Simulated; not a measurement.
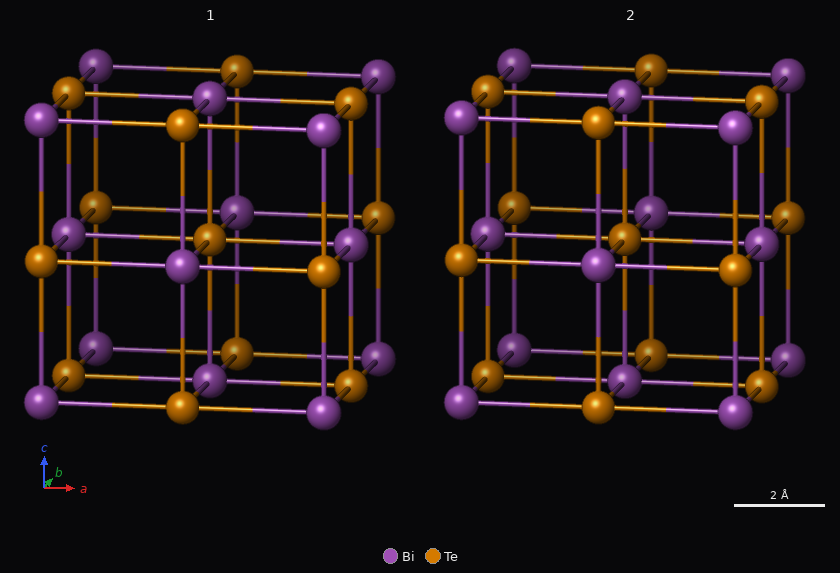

Two geometries of a crystal of BiTe (set up in Fm-3m): one is the relaxed structure, the other was perturbed away from it. The picture is a ball-and-stick view of the conventional cell (2 times the calculation's cell), seen slightly off an axis. Lengths and directions refer to the drawn axes.

The calculation used DFT PBEsol, scalar-relativistic, plane waves, PAW. Settings: plane-wave cutoff 420 eV; k-point mesh 12 × 12 × 8; occupations gaussian; smearing width 0.1 eV; no spin polarisation.

**Which is the distorted one, and what does the distortion cost?**

Structure 2 is the perturbed one. Biaxial strain in the a–b plane, −3.0 %, is applied. The c axis and the atoms are relaxed. The volume changes by −5.1 %, with a = b 6.394 → 6.202 Å (−3.0 %), c 6.394 → 6.448 Å (+0.8 %). The atoms keep their places relative to the cell (all moves are under 0.005 Å). Some distances before and after: Bi–Te 3.197 → 3.101 to 3.224 Å. The space group (tolerance 0.01 Å) goes from Fm-3m (No. 225) to I4/mmm (No. 139). Energy change: +30.6 meV per atom. The pressure goes from 0.0 to 3.4 GPa. The principal stresses (compression positive) are 0.0 GPa along c and 5.2 GPa across it.

Wall times with 4 atoms in the input, where recorded: PBEsol single point, 26 s on one thread of Intel Xeon Platinum 8375C (Ice Lake); PBEsol cell relaxation, 5.2 min on one thread of Intel Xeon at 2.5 GHz (Skylake/Cascade Lake). This isn't a like-for-like benchmark. The hosts were shared, and the program was a development build.
